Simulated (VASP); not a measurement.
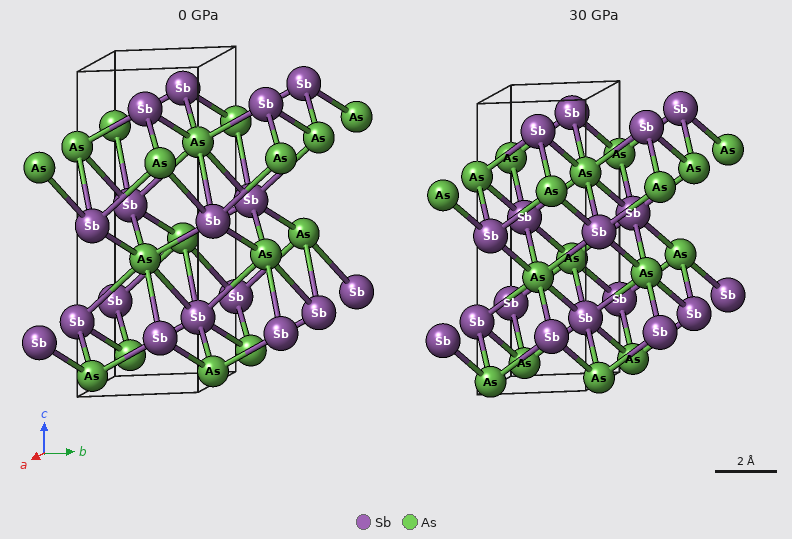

Crystalline SbAs (set up in R3m), relaxed (cell and atoms) at several target pressures. The picture shows the first and the last member. A ball-and-stick model of the conventional cell (3 times the calculation's cell), repeated 2 × 2 × 1 with one cell outlined, seen slightly off an axis. Lengths and directions refer to the drawn axes.

Computed with VASP 6.6.1: PBE, VASP PAW PBE potentials, recommended. Set-up: plane-wave cutoff 600 eV; k-point mesh 8 × 8 × 8; occupations fermi-dirac; smearing width 0.05 eV; no spin polarisation.

```
pressure (GPa)  volume (Å³/atom)  a (Å)   c (Å)
             0            26.776  4.109  10.988
             2            25.476  4.075  10.630
             5            24.205  4.031  10.318
            10            22.694  3.967   9.992
            20                 ?      ?       ?
            30            19.339  3.691   9.835
```

### Fill in the missing row.

Murnaghan's form V = V₀(1 + B′P/B₀)^(−1/B′), with V₀ = 26.776 Å³ from the row at zero pressure, fits the other rows with B₀ = 38.7 GPa and B′ = 4.78 (largest miss 0.091 Å³). At 20 GPa it gives 26.776 × (1 + 4.78 × 20/38.7)^(−1/4.78) = 20.639 Å³ per atom. The calculation gives 20.622 Å³/atom (a = 3.809 Å, c = 9.846 Å). The estimate is 0.017 Å³/atom too high. From the first member to the last: As–Sb 3.273 → 2.684 Å, As–Sb 2.759 → 2.693 Å.

The whole series:

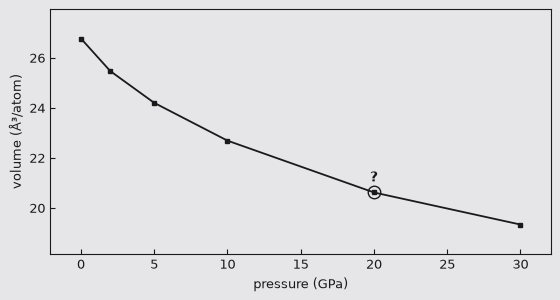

Cost: 6 timed runs behind this (PBE cell relaxation; inputs of 2 atoms) needed 1.7 to 3.2 min of wall time each (median 2.5 min), on one MPI rank of Intel Xeon 6975P-C (Granite Rapids). Launch command: `mpirun -np 1 vasp_std > vasp.out`. The hosts were shared, so the times are rough.
